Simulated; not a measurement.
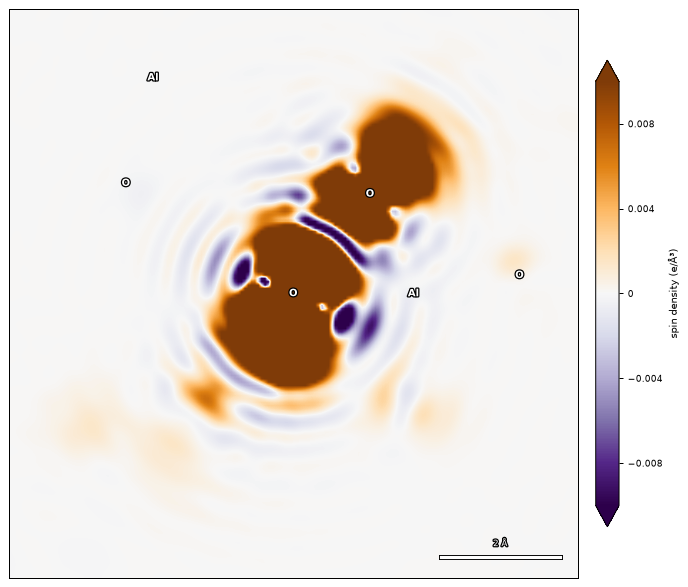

Interstitial O in Al2O3 (40-site supercell, charge −1 at the neutral defect's positions). Spin density (up less down): a map on a plane through the defect site (centre) and two of its neighbours; periodic copies of the defect may show near the edges.

Host space group C2/c; k mesh 2×2×2, Gaussian smearing of 0.05 eV; spin-polarised; the charge is compensated by a uniform background, with no correction for the cell's size. The O atom has relaxed 0.7 Å away from where it was put; distances are from its end position. The host cell comes from a database of computed structures, not from a measurement. Periodic copies of the defect are only 7.7 Å apart, so its states may overlap. The defect started at one place with small seeded moments; other sites and spin states weren't tried.

Method: DFT PBE, scalar-relativistic, plane waves, PAW.

In a PAW calculation such maps are meaningful between the atoms, not at the nuclei.

What does the spin density show?

Answer. The supercell carries 1.0 μB.
The unpaired spin is localised: over 95 % of it stands above the even share that like atoms far from the site hold, and over 95 % lies on the 13 atoms within 3.0 Å of the site, out of 41. The largest shares are on the O atom at the site (75 %) and one O atom 2.1 Å from the site (15 %).
Shares are sums over atomic cells sized by the Bader volumes, so neighbours' cells catch the tails of the central atom's orbitals, and their own moments can be near zero or opposite.

Run times: 3 timed runs behind this (inputs of 40 to 41 atoms) took 9.8 s to 5.7 min of wall time each, on 4 threads of Arm Neoverse N1. Launch command: `dft run input.yaml --threads 4 --pin off --max-ram 10240MiB --backend cpu --events-out ev --progress --plain --runs-dir out`. The machines were shared with other jobs. The program was a development build.
